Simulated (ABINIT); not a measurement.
Single-point calculation, with input and output: WC

System: WC (Fm-3m, 2 atoms in the cell).
Method: Kohn-Sham DFT of a periodic cell, PBEsol, PseudoDojo NC SR PBEsol v0.4.1 standard, no spin polarisation (ABINIT 10.8.3).

The structure derives from a Materials Project entry.

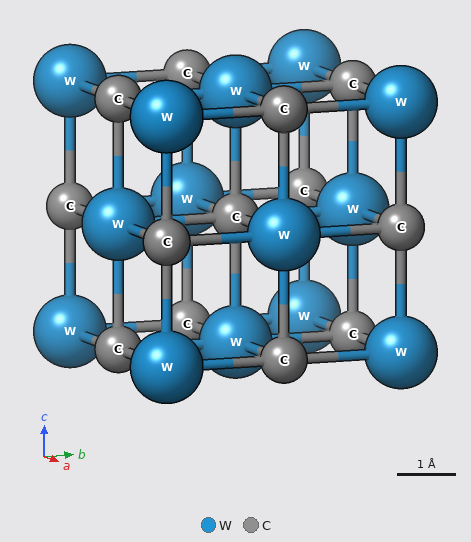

Fig. 1: The structure (ball-and-stick view of the cell 4 times as large as that of the calculation, set on its symmetry axes, seen slightly off an axis). Near neighbours in the crystal (not all of them lie inside the picture): W has 6 C at 2.19 Å; C has 6 W at 2.19 Å.

### Key numbers

```json
{"quantity": "outcome", "value": "converged"}
{"quantity": "space group (tolerance 0.01 Å)", "value": "Fm-3m (225)"}
{"quantity": "electrons treated", "value": "18"}
{"quantity": "free energy", "value": "−2226.4253 eV"}
{"quantity": "Fermi energy", "value": "18.671 eV"}
{"quantity": "gap on the k-point mesh", "value": "none (metallic)"}
{"quantity": "pressure", "value": "−9.63 GPa"}
{"quantity": "largest force (length of the vector)", "value": "under 0.001 eV/Å"}
{"quantity": "hardware", "value": "4 threads of Arm Neoverse V1, 24 GiB of memory available, shared host"}
{"quantity": "wall time", "value": "8.3 s (CPU time 33 s)"}
{"quantity": "peak memory", "value": "0.24 GiB"}
```

Spin–orbit coupling is left out, which matters for W. The cell is under a tension of 9.6 GPa at this level, so it is not at its volume of zero pressure.

### The input
```
# Pseudopotentials
pp_dirpath "./"
pseudos "W.upf, C.upf"

# Structure
acell 3.1009234508 3.1009234508 3.1009234508 Angstrom
rprim
     0.0000000000     0.7071067812     0.7071067812
     0.7071067812     0.0000000000     0.7071067812
     0.7071067812     0.7071067812     0.0000000000
ntypat 2
znucl 74 6
natom 2
typat 1 2
xcart
     0.0000000000     0.0000000000     0.0000000000
     2.1926840000     2.1926840000     2.1926840000 Angstrom

# Plane-wave basis
ecut 37.0

# k points
kptopt 1
ngkpt 8 8 8
nshiftk 1
shiftk 0.0 0.0 0.0

# Exchange and correlation
ixc -116133

# Bands and occupations
nband 13
occopt 3
tsmear 0.05 eV

# SCF cycle
nstep 100
tolvrs 1.0e-10

# Output
iomode 3
prtwf 0
prtden 0
prteig 0
prtebands 0
```

Run as:
```bash
mpirun --bind-to none -np 4 abinit run.abi > log 2>&1
```

### The program's output
```
.Version 10.8.3 of ABINIT
 Symmetries : space group Fm -3 m (#225); Bravais cF (face-center cubic)
================================================================================
 Values of the parameters that define the memory need of the present run
     intxc =       0    ionmov =       0      iscf =       7    lmnmax =       8
     lnmax =       8     mgfft =      36  mpssoang =       4    mqgrid =    3001
     natom =       2  nloc_mem =       1    nspden =       1   nspinor =       1
    nsppol =       1      nsym =      48    n1xccc =    2501    ntypat =       2
    occopt =       3   xclevel =       2
       mpw =        1543          nfft =       46656          nkpt =          29
================================================================================
================================================================================

--------------------------------------------------------------------------------
------------- Echo of variables that govern the present computation ------------
--------------------------------------------------------------------------------
 -outvars: echo values of preprocessed input variables --------
            acell      5.8598960594E+00  5.8598960594E+00  5.8598960594E+00 Bohr
              amu      1.83850000E+02  1.20110000E+01
             ecut      3.70000000E+01 Hartree
              ixc     -116133
         kptrlatt        8    0    0      0    8    0      0    0    8
          kptrlen      4.68791685E+01
            natom           2
            nband          13
            ngfft          36      36      36
             nkpt          29
            nstep         100
             nsym          48
           ntypat           2
           occopt           3
           prtden           0
        prtebands           0
           prteig           0
            prtwf           0
            rprim      0.0000000000E+00  7.0710678120E-01  7.0710678120E-01
                       7.0710678120E-01  0.0000000000E+00  7.0710678120E-01
                       7.0710678120E-01  7.0710678120E-01  0.0000000000E+00
          spgroup         225
           tolvrs      1.00000000E-10
           tsmear      1.83746611E-03 Hartree
            typat      1  2
           xangst      0.0000000000E+00  0.0000000000E+00  0.0000000000E+00
                       2.1926840000E+00  2.1926840000E+00  2.1926840000E+00
            xcart      0.0000000000E+00  0.0000000000E+00  0.0000000000E+00
                       4.1435722407E+00  4.1435722407E+00  4.1435722407E+00
             xred      0.0000000000E+00  0.0000000000E+00  0.0000000000E+00
                       5.0000000000E-01  5.0000000000E-01  5.0000000000E-01
            znucl       74.00000    6.00000

================================================================================

 chkinp: Checking input parameters for consistency.

================================================================================
== DATASET  1 ==================================================================

--- !DatasetInfo
iteration_state: {dtset: 1, }
dimensions: {natom: 2, nkpt: 29, mband: 13, nsppol: 1, nspinor: 1, nspden: 1, mpw: 1543, }
cutoff_energies: {ecut:  37.0, pawecutdg:  -1.0, }
electrons: {nelect:   1.80000000E+01, charge:   0.00000000E+00, occopt:   3.00000000E+00, tsmear:   1.83746611E-03, }
meta: {optdriver: 0, ionmov: 0, optcell: 0, iscf: 7, paral_kgb: 0, }
...

 Real(R)+Recip(G) space primitive vectors, cartesian coordinates (Bohr,Bohr^-1):
 R(1)=  0.0000000  4.1435722  4.1435722  G(1)= -0.1206688  0.1206688  0.1206688
 R(2)=  4.1435722  0.0000000  4.1435722  G(2)=  0.1206688 -0.1206688  0.1206688
 R(3)=  4.1435722  4.1435722  0.0000000  G(3)=  0.1206688  0.1206688 -0.1206688
 Unit cell volume ucvol=  1.4228357E+02 bohr^3
 Angles (23,13,12)=  6.00000000E+01  6.00000000E+01  6.00000000E+01 degrees

 getcut: wavevector=  0.0000  0.0000  0.0000  ngfft=  36  36  36
         ecut(hartree)=     37.000   => boxcut(ratio)=   2.24361

 getcut : COMMENT -
  Note that boxcut > 2.2 ; recall that boxcut=Gcut(box)/Gcut(sphere) = 2
  is sufficient for exact treatment of convolution.
  Such a large boxcut is a waste : you could raise ecut
  e.g. ecut=   46.562355 Hartrees makes boxcut=2

--- Pseudopotential description ------------------------------------------------
- pspini: atom type   1  psp file is ./W.upf
12 -116133 3 -1 1396                          pspcod,pspxc,lmax,lloc,mmax
     nproj     2     2     2     2

- pspini: atom type   2  psp file is ./C.upf
12 -116133 1 -1 1248                          pspcod,pspxc,lmax,lloc,mmax
     nproj     2     2     0     0

   2.85529726E+02                                ecore*ucvol(ha*bohr**3)
--------------------------------------------------------------------------------

================================================================================

--- !BeginCycle
iteration_state: {dtset: 1, }
solver: {iscf: 7, nstep: 100, nline: 4, wfoptalg: 0, }
tolerances: {tolvrs: 1.00E-10, }
...

     iter   Etot(hartree)      deltaE(h)  residm     vres2
 ETOT  1  -81.635146342723    -8.164E+01 2.788E-01 8.965E+02
 ETOT  2  -81.515362628440     1.198E-01 2.671E-02 1.703E+03
 ETOT  3  -81.819332835860    -3.040E-01 1.389E-02 1.116E+00
 ETOT  4  -81.819577375476    -2.445E-04 1.179E-03 3.042E-01
 ETOT  5  -81.819578926364    -1.551E-06 4.066E-04 2.222E-01
 ETOT  6  -81.819616547148    -3.762E-05 1.546E-04 2.523E-02
 ETOT  7  -81.819621360671    -4.814E-06 7.162E-05 2.723E-04
 ETOT  8  -81.819621412732    -5.206E-08 2.927E-05 5.111E-07
 ETOT  9  -81.819621412809    -7.672E-11 1.499E-05 2.772E-08
 ETOT 10  -81.819621412814    -5.045E-12 1.724E-05 1.039E-11

 At SCF step   10       vres2   =  1.04E-11 < tolvrs=  1.00E-10 =>converged.

 Cartesian components of stress tensor (hartree/bohr^3)
  sigma(1 1)=  3.27193262E-04  sigma(3 2)=  0.00000000E+00
  sigma(2 2)=  3.27193262E-04  sigma(3 1)=  0.00000000E+00
  sigma(3 3)=  3.27193262E-04  sigma(2 1)=  0.00000000E+00

--- !ResultsGS
iteration_state: {dtset: 1, }
comment   : Summary of ground state results
lattice_vectors:
- [  0.0000000,   4.1435722,   4.1435722, ]
- [  4.1435722,   0.0000000,   4.1435722, ]
- [  4.1435722,   4.1435722,   0.0000000, ]
lattice_lengths: [   5.85990,    5.85990,    5.85990, ]
lattice_angles: [ 60.000,  60.000,  60.000, ] # degrees, (23, 13, 12)
lattice_volume:   1.4228357E+02
convergence: {deltae: -5.045E-12, res2:  1.039E-11, residm:  1.724E-05, diffor: null, }
etotal    :  -8.18196214E+01
entropy   :   0.00000000E+00
fermie    :   6.86134830E-01
cartesian_stress_tensor: # hartree/bohr^3
- [  3.27193262E-04,   0.00000000E+00,   0.00000000E+00, ]
- [  0.00000000E+00,   3.27193262E-04,   0.00000000E+00, ]
- [  0.00000000E+00,   0.00000000E+00,   3.27193262E-04, ]
pressure_GPa:  -9.6264E+00
xred      :
- [  0.0000E+00,   0.0000E+00,   0.0000E+00,  W]
- [  5.0000E-01,   5.0000E-01,   5.0000E-01,  C]
cartesian_forces: # hartree/bohr
- [ -0.00000000E+00,  -0.00000000E+00,  -0.00000000E+00, ]
- [ -0.00000000E+00,  -0.00000000E+00,  -0.00000000E+00, ]
force_length_stats: {min:   0.00000000E+00, max:   0.00000000E+00, mean:   0.00000000E+00, }
...

 Integrated electronic density in atomic spheres:
 ------------------------------------------------
 Atom  Sphere_radius  Integrated_density
    1        2.00000         10.14668561
    2        2.00000          4.07757600
================================================================================

 ----iterations are completed or convergence reached----

 Mean square residual over all n,k,spin=   63.086E-09; max=  17.237E-06
 reduced coordinates (array xred) for    2 atoms
       0.000000000000      0.000000000000      0.000000000000
       0.500000000000      0.500000000000      0.500000000000
 rms dE/dt=  0.0000E+00; max dE/dt=  0.0000E+00; dE/dt below (all hartree)
    1       0.000000000000      0.000000000000      0.000000000000
    2       0.000000000000      0.000000000000      0.000000000000

 cartesian coordinates (angstrom) at end:
    1      0.00000000000000     0.00000000000000     0.00000000000000
    2      2.19268400004278     2.19268400004278     2.19268400004278

 cartesian forces (hartree/bohr) at end:
    1     -0.00000000000000    -0.00000000000000    -0.00000000000000
    2     -0.00000000000000    -0.00000000000000    -0.00000000000000
 frms,max,avg= 0.0000000E+00 0.0000000E+00   0.000E+00  0.000E+00  0.000E+00 h/b

 cartesian forces (eV/Angstrom) at end:
    1     -0.00000000000000    -0.00000000000000    -0.00000000000000
    2     -0.00000000000000    -0.00000000000000    -0.00000000000000
 frms,max,avg= 0.0000000E+00 0.0000000E+00   0.000E+00  0.000E+00  0.000E+00 e/A
 length scales=  5.859896059417  5.859896059417  5.859896059417 bohr
              =  3.100923450800  3.100923450800  3.100923450800 angstroms
 Fermi (or HOMO) energy (hartree) =   0.68613   Average Vxc (hartree)=  -0.52327
 Eigenvalues (hartree) for nkpt=  29  k points:
 kpt#   1, nband= 13, wtk=  0.00195, kpt=  0.0000  0.0000  0.0000 (reduced coord)
  -2.08915   -0.76579   -0.76579   -0.76579    0.10123    0.58019    0.58019    0.58019
   0.64378    0.64378    0.64378    0.64602    0.64602
      occupation numbers for kpt#   1
   2.00000    2.00000    2.00000    2.00000    2.00000    2.00000    2.00000    2.00000
   2.00000    2.00000    2.00000    2.00000    2.00000
 prteigrs : prtvol=0 or 1, do not print more k-points.

--- !EnergyTerms
iteration_state     : {dtset: 1, }
comment             : Components of total free energy in Hartree
kinetic             :  2.43959738751748E+01
hartree             :  8.57585419123422E+00
xc                  : -1.86056750862290E+01
Ewald energy        : -6.60083123481053E+01
psp_core            :  2.00676532677659E+00
local_psp           : -4.45844115071635E+01
non_local_psp       :  1.24006677726309E+01
internal            : -8.18191377756813E+01
'-kT*entropy'       : -4.83637132332334E-04
total_energy        : -8.18196214128137E+01
total_energy_eV     : -2.22642532076401E+03
band_energy         : -4.40015418749613E+00
...

 Cartesian components of stress tensor (hartree/bohr^3)
  sigma(1 1)=  3.27193262E-04  sigma(3 2)=  0.00000000E+00
  sigma(2 2)=  3.27193262E-04  sigma(3 1)=  0.00000000E+00
  sigma(3 3)=  3.27193262E-04  sigma(2 1)=  0.00000000E+00

-Cartesian components of stress tensor (GPa)         [Pressure= -9.6264E+00 GPa]
- sigma(1 1)=  9.62635810E+00  sigma(3 2)=  0.00000000E+00
- sigma(2 2)=  9.62635810E+00  sigma(3 1)=  0.00000000E+00
- sigma(3 3)=  9.62635810E+00  sigma(2 1)=  0.00000000E+00

== END DATASET(S) ==============================================================
================================================================================

 -outvars: echo values of variables after computation  --------
            acell      5.8598960594E+00  5.8598960594E+00  5.8598960594E+00 Bohr
           etotal     -8.1819621413E+01
            fcart     -0.0000000000E+00 -0.0000000000E+00 -0.0000000000E+00
                      -0.0000000000E+00 -0.0000000000E+00 -0.0000000000E+00
            rprim      0.0000000000E+00  7.0710678120E-01  7.0710678120E-01
                       7.0710678120E-01  0.0000000000E+00  7.0710678120E-01
                       7.0710678120E-01  7.0710678120E-01  0.0000000000E+00
           strten      3.2719326155E-04  3.2719326155E-04  3.2719326155E-04
                       0.0000000000E+00  0.0000000000E+00  0.0000000000E+00
           xangst      0.0000000000E+00  0.0000000000E+00  0.0000000000E+00
                       2.1926840000E+00  2.1926840000E+00  2.1926840000E+00
             xred      0.0000000000E+00  0.0000000000E+00  0.0000000000E+00
                       5.0000000000E-01  5.0000000000E-01  5.0000000000E-01
 Calculation completed.
```
